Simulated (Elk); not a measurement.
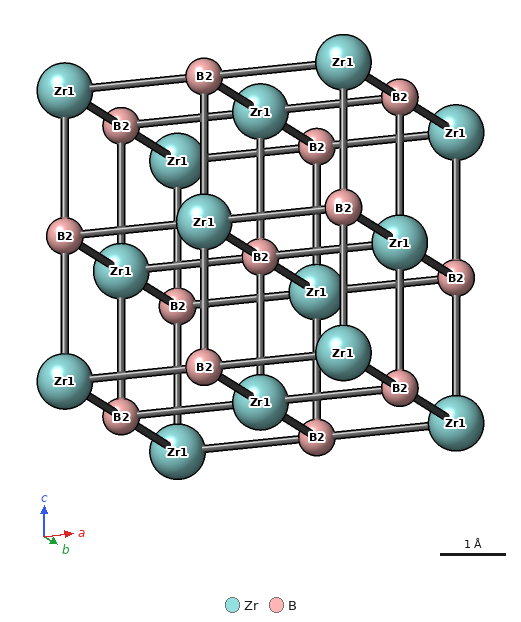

Figure 1. The input geometry (ball-and-stick view of the cell 4 times as large as that of the calculation, set on its symmetry axes, seen at an oblique angle; atoms are numbered from 1 in the order of the input). Near neighbours in the crystal (not all of them lie inside the picture): Zr has 6 B at 2.33 Å; B has 6 Zr at 2.33 Å.

Single-point calculation, with input and output: ZrB

System: ZrB (Fm-3m, 2 atoms in the cell).
Method: DFT, PBE, all-electron APW+lo, Dirac cores, scalar-relativistic bands, no spin polarisation (Elk 11.2.3 (patched build)).

The structure derives from an entry of the Crystallography Open Database.

**The input (elk.in)**
```
tasks
  0

xctype
  20

rgkmax
  7.0

gmaxvr
  12.0

lmaxapw
  8

lmaxo
  6

lmaxi
  3

nrmtscf
  1.5

nempty
  5

epspot
  1e-06

epsengy
  1e-05

maxscl
  120

lradstp
  4

swidth
  0.003

sppath
  './'

avec
  0.00000000000 4.39361323975 4.39361323975
  4.39361323975 0.00000000000 4.39361323975
  4.39361323975 4.39361323975 0.00000000000

atoms
  2
  'Zr.in'
  1
  0.000000000000 0.000000000000 0.000000000000   0.000 0.000 0.000
  'B.in'
  1
  0.500000000000 0.500000000000 0.500000000000   0.000 0.000 0.000

ngridk
  10 10 10
```

Run as:
```bash
OMP_NUM_THREADS=1 elk
```

**Standard output**
```
┌─────────────────────────────────┐
│ Elk code version 11.2.3 started │
└─────────────────────────────────┘

Info(readinput): the functional depends on the density's gradient
 twice the muffin-tin radial points are taken where nrmtscf is not given

┌──────────────────┐
│ Current task : 0 │
└──────────────────┘

Warning(gndstate): core states of species 2 leak from the muffin-tin :   0.1391615134E-03

┌──────────────────┐
│ Elk code stopped │
└──────────────────┘
```

**INFO.OUT (set-up, first and last loops)**
```
┌─────────────────────────┐
│ Elk code version 11.2.3 │
└─────────────────────────┘

All units are atomic (Hartree, Bohr, etc.)

┌─────────────────────────────────────────────────┐
│ Ground-state run starting from atomic densities │
└─────────────────────────────────────────────────┘

Lattice vectors :
   0.000000000       4.393613240       4.393613240
   4.393613240       0.000000000       4.393613240
   4.393613240       4.393613240       0.000000000

Reciprocal lattice vectors :
 -0.7150362315      0.7150362315      0.7150362315
  0.7150362315     -0.7150362315      0.7150362315
  0.7150362315      0.7150362315     -0.7150362315

Unit cell volume      :    169.6271903
Brillouin zone volume :    1.462325781

Muffin-tin inner radius fraction :   0.1000000000E-01

Nuclei treated as point charges

Species : 1 (Zr)
 parameters loaded from : Zr.in
 name : zirconium
 nuclear charge    :   -40.00000000
 electronic charge :    40.00000000
 atomic mass :    166291.1793
 muffin-tin radius :    2.460000000
 number of radial points in muffin-tin :    897
 inner part over the whole radius :   0.9568628675E-02
 number on inner part of muffin-tin    :    641
 approximate nuclear radius :   0.8202877663E-04
 number of mesh points to nuclear radius :    329
 atomic positions (lattice), magnetic fields (Cartesian) :
  1 :   0.00000000  0.00000000  0.00000000    0.00000000  0.00000000  0.00000000

Species : 2 (B)
 parameters loaded from : B.in
 name : boron
 nuclear charge    :   -5.000000000
 electronic charge :    5.000000000
 atomic mass :    19707.24742
 muffin-tin radius :    1.700000000
 number of radial points in muffin-tin :    449
 inner part over the whole radius :   0.9612004714E-02
 number on inner part of muffin-tin    :    309
 approximate nuclear radius :   0.4534157419E-04
 number of mesh points to nuclear radius :    132
 atomic positions (lattice), magnetic fields (Cartesian) :
  1 :   0.50000000  0.50000000  0.50000000    0.00000000  0.00000000  0.00000000

Total number of atoms per unit cell :    2
Total muffin-tin volume :    82.93777797
 ratio of muffin-tin to unit cell volume :   0.4889415302

Spin treatment :
 spin-unpolarised

Number of Bravais lattice symmetries :   48
Number of crystal symmetries         :   48
Crystal has inversion symmetry
Real symmetric eigensolver will be used

k-point grid :     10    10    10
k-point offset :    0.000000000       0.000000000       0.000000000
k-point set is reduced with full crystal symmetry group
Total number of k-points :       47

Muffin-tin radius times maximum |G+k| :    7.000000000
 using average radius
Maximum |G+k| for APW functions       :    3.365384615
Maximum (1/2)|G+k|²                   :    5.662906805
Maximum |G| for potential and density :    12.00000000
Constant for pseudocharge density :    7
 order of it for each species :   14  14
 order of it for pair densities of each species (exact exchange by exxq0 0: 14) :   14   5
Radial integration step length :    4

G-vector grid sizes :     24    24    24
Number of G-vectors :     4957

Maximum angular momentum used for
 APW functions            :    8
 outer part of muffin-tin :    6
 inner part of muffin-tin :    3

Total nuclear charge    :   -45.00000000
Total core charge       :    30.00000000
Total valence charge    :    15.00000000
Total excess charge     :    0.000000000
Total electronic charge :    45.00000000

Effective Wigner radius, rₛ :   0.9654536937

Number of empty states         :     10
Total number of valence states :     18
Total number of core states    :     30

Third-order local-orbitals added for an l without core states : T
Total number of local-orbitals :     20

Exchange-correlation functional :     20     0     0
 Perdew-Burke-Ernzerhof, Phys. Rev. Lett. 77, 3865 (1996)
 gradient requirement :    1
 generalised gradient approximation (GGA)

Smearing type :    3
 Fermi-Dirac
Smearing width :   0.3000000000E-02
Effective electronic temperature (K) :    947.3250744

Mixing type :    3
 Broyden mixing, J. Phys. A: Math. Gen. 17, L317 (1984)

Kohn-Sham potential initialised from atomic data

┌──────────────────────────────┐
│ Self-consistent loop started │
└──────────────────────────────┘

┌─────────────────┐
│ Loop number : 1 │
└─────────────────┘

Energies :
 Fermi                       :     0.23404882380298
 sum of occupied eigenvalues :     -2141.3542405175
 electron kinetic            :      3742.5588831806
 core electron kinetic       :      3672.3097173288
 Coulomb                     :     -7248.6545449625
 Coulomb potential           :     -5730.0960551016
 nuclear-nuclear             :     -448.73622962776
 electron-nuclear            :     -7879.4840320153
 Hartree                     :      1079.5657166805
 Madelung                    :     -4383.6065174117
 xc potential                :     -153.81706859653
 exchange                    :     -116.22730027148
 correlation                 :     -2.2350467262149
 electron entropic           :    -0.85345717443260E-03
 total energy                :     -3624.5588622368

Charges :
 core                        :    30.00000000
 valence                     :    15.00000000
 interstitial                :    3.281579014
 muffin-tins (core leakage)
  species : 1 (Zr)
   atom 1                    :    37.57891725     (  0.7267495132E-05)
  species : 2 (B)
   atom 1                    :    4.139503740     (  0.1350916105E-03)
 total in muffin-tins        :    41.71842099
 total calculated charge     :    45.00020056
 total charge                :    45.00000000
 error                       :   0.2005574520E-03

┌─────────────────┐
│ Loop number : 2 │
└─────────────────┘

Energies :
 Fermi                       :     0.23558652924539
 sum of occupied eigenvalues :     -2141.3536334683
 electron kinetic            :      3742.4490957789
 core electron kinetic       :      3672.1946437652
 Coulomb                     :     -7248.6961919991
 Coulomb potential           :     -5730.0398864252
 nuclear-nuclear             :     -448.73622962776
 electron-nuclear            :     -7879.6257656554
 Hartree                     :      1079.6658032841
 Madelung                    :     -4383.6762487864
 xc potential                :     -153.76284282198
 exchange                    :     -116.22883087855
 correlation                 :     -2.2352831038611
 electron entropic           :    -0.85400742796831E-03
 total energy                :     -3624.7120642100

Charges :
 core                        :    30.00000000
 valence                     :    15.00000000
 interstitial                :    3.282315708
 muffin-tins (core leakage)
  species : 1 (Zr)
   atom 1                    :    37.58622874     (  0.7256270191E-05)
  species : 2 (B)
   atom 1                    :    4.131455552     (  0.1352342698E-03)
 total in muffin-tins        :    41.71768429
 total calculated charge     :    45.00020073
 total charge                :    45.00000000
 error                       :   0.2007304583E-03

RMS change in Kohn-Sham potential (target) :    2.682666928     (  0.1000000000E-05)
Absolute change in total energy (target)   :   0.1532019731     (  0.1000000000E-04)

[... loops left out ...]

┌──────────────────┐
│ Loop number : 15 │
└──────────────────┘

Energies :
 Fermi                       :     0.37910931454147
 sum of occupied eigenvalues :     -2137.2051966645
 electron kinetic            :      3744.3077934658
 core electron kinetic       :      3671.9328088920
 Coulomb                     :     -7249.8479635136
 Coulomb potential           :     -5727.1295416285
 nuclear-nuclear             :     -448.73622962776
 electron-nuclear            :     -7884.9671271929
 Hartree                     :      1083.8553933071
 Madelung                    :     -4386.2831926994
 xc potential                :     -154.38344850187
 exchange                    :     -116.29193806713
 correlation                 :     -2.2446405856947
 electron entropic           :    -0.85107601716528E-03
 total energy                :     -3624.0775997766

Charges :
 core                        :    30.00000000
 valence                     :    15.00000000
 interstitial                :    3.283363436
 muffin-tins (core leakage)
  species : 1 (Zr)
   atom 1                    :    37.92149904     (  0.6886554690E-05)
  species : 2 (B)
   atom 1                    :    3.795137525     (  0.1391615167E-03)
 total in muffin-tins        :    41.71663656
 total calculated charge     :    45.00017667
 total charge                :    45.00000000
 error                       :   0.1766659100E-03

RMS change in Kohn-Sham potential (target) :   0.9365530506E-07 (  0.1000000000E-05)
Absolute change in total energy (target)   :   0.7256878234E-05 (  0.1000000000E-04)

Convergence targets achieved

┌──────────────────┐
│ Loop number : 16 │
└──────────────────┘

Energies :
 Fermi                       :     0.37910931218691
 sum of occupied eigenvalues :     -2137.2051969380
 electron kinetic            :      3744.3077931746
 core electron kinetic       :      3671.9328086436
 Coulomb                     :     -7249.8479635714
 Coulomb potential           :     -5727.1295415976
 nuclear-nuclear             :     -448.73622962776
 electron-nuclear            :     -7884.9671273364
 Hartree                     :      1083.8553933927
 Madelung                    :     -4386.2831927726
 xc potential                :     -154.38344851509
 exchange                    :     -116.29193807145
 correlation                 :     -2.2446405854399
 electron entropic           :    -0.85107601369769E-03
 total energy                :     -3624.0776001297

Charges :
 core                        :    30.00000000
 valence                     :    15.00000000
 interstitial                :    3.283363437
 muffin-tins (core leakage)
  species : 1 (Zr)
   atom 1                    :    37.92149904     (  0.6886557081E-05)
  species : 2 (B)
   atom 1                    :    3.795137522     (  0.1391615134E-03)
 total in muffin-tins        :    41.71663656
 total calculated charge     :    45.00017667
 total charge                :    45.00000000
 error                       :   0.1766658374E-03

┌──────────────────────────────┐
│ Self-consistent loop stopped │
└──────────────────────────────┘

Warning : core states of species 2 leak from the muffin-tin :   0.1391615134E-03

Wrote STATE.OUT
```

**File EVALCORE.OUT**
```
Species :    1 (Zr), atom :    1
 n =  1, l =  0, k =  1 :   -654.0948925
 n =  2, l =  0, k =  1 :   -90.02969864
 n =  2, l =  1, k =  1 :   -82.35334323
 n =  2, l =  1, k =  2 :   -79.19810597
 n =  3, l =  0, k =  1 :   -14.18787751
 n =  3, l =  1, k =  1 :   -11.33056896
 n =  3, l =  1, k =  2 :   -10.82831623
 n =  3, l =  2, k =  2 :   -5.792436975
 n =  3, l =  2, k =  3 :   -5.700698131

Species :    2 (B), atom :    1
 n =  1, l =  0, k =  1 :   -5.923890282
```

**File LINENGY.OUT**
```
Species : 1 (Zr), atom : 1
 APW functions :
  l = 0, energy derivative = 0 :   0.1500000000
  l = 1, energy derivative = 0 :   0.1500000000
  l = 2, energy derivative = 0 :   0.1500000000
  l = 3, energy derivative = 0 :   0.1500000000
  l = 4, energy derivative = 0 :   0.1500000000
  l = 5, energy derivative = 0 :   0.1500000000
  l = 6, energy derivative = 0 :   0.1500000000
  l = 7, energy derivative = 0 :   0.1500000000
  l = 8, energy derivative = 0 :   0.1500000000
 local-orbital functions :
  l.o. = 1, l = 0, energy derivative = 0 :   0.1500000000
  l.o. = 1, l = 0, energy derivative = 1 :   0.1500000000
  l.o. = 2, l = 1, energy derivative = 0 :   0.1500000000
  l.o. = 2, l = 1, energy derivative = 1 :   0.1500000000
  l.o. = 3, l = 2, energy derivative = 0 :   0.1500000000
  l.o. = 3, l = 2, energy derivative = 1 :   0.1500000000
  l.o. = 4, l = 0, energy derivative = 0 :   0.1500000000
  l.o. = 4, l = 0, energy derivative = 0 :   -1.332755324
  l.o. = 5, l = 1, energy derivative = 0 :   0.1500000000
  l.o. = 5, l = 1, energy derivative = 0 :  -0.5146824290

Species : 2 (B), atom : 1
 APW functions :
  l = 0, energy derivative = 0 :   0.1500000000
  l = 1, energy derivative = 0 :   0.1500000000
  l = 2, energy derivative = 0 :   0.1500000000
  l = 3, energy derivative = 0 :   0.1500000000
  l = 4, energy derivative = 0 :   0.1500000000
  l = 5, energy derivative = 0 :   0.1500000000
  l = 6, energy derivative = 0 :   0.1500000000
  l = 7, energy derivative = 0 :   0.1500000000
  l = 8, energy derivative = 0 :   0.1500000000
 local-orbital functions :
  l.o. = 1, l = 0, energy derivative = 0 :   0.1500000000
  l.o. = 1, l = 0, energy derivative = 1 :   0.1500000000
  l.o. = 2, l = 1, energy derivative = 0 :   0.1500000000
  l.o. = 2, l = 1, energy derivative = 1 :   0.1500000000
  l.o. = 3, l = 1, energy derivative = 0 :   0.1500000000
  l.o. = 3, l = 1, energy derivative = 1 :   0.1500000000
  l.o. = 3, l = 1, energy derivative = 2 :   0.1500000000
```

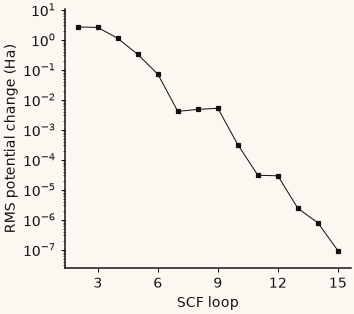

Figure 2. Convergence of the self-consistent field: RMS potential change against the SCF loop. The residual falls almost steadily, with no more than small rises.

**Key numbers**

- outcome: converged
- space group (tolerance 0.01 Å): Fm-3m (225)
- total energy: −3624.077600 hartree
- Fermi energy: 0.379109 hartree
- hardware: 1 thread of Intel Xeon (Granite Rapids), 64 GiB of memory available, shared host
- wall time: 4.9 s
- peak memory: 0.05 GiB

**Notes**

Warnings of the run: core states of species 2 leak from the muffin-tin.
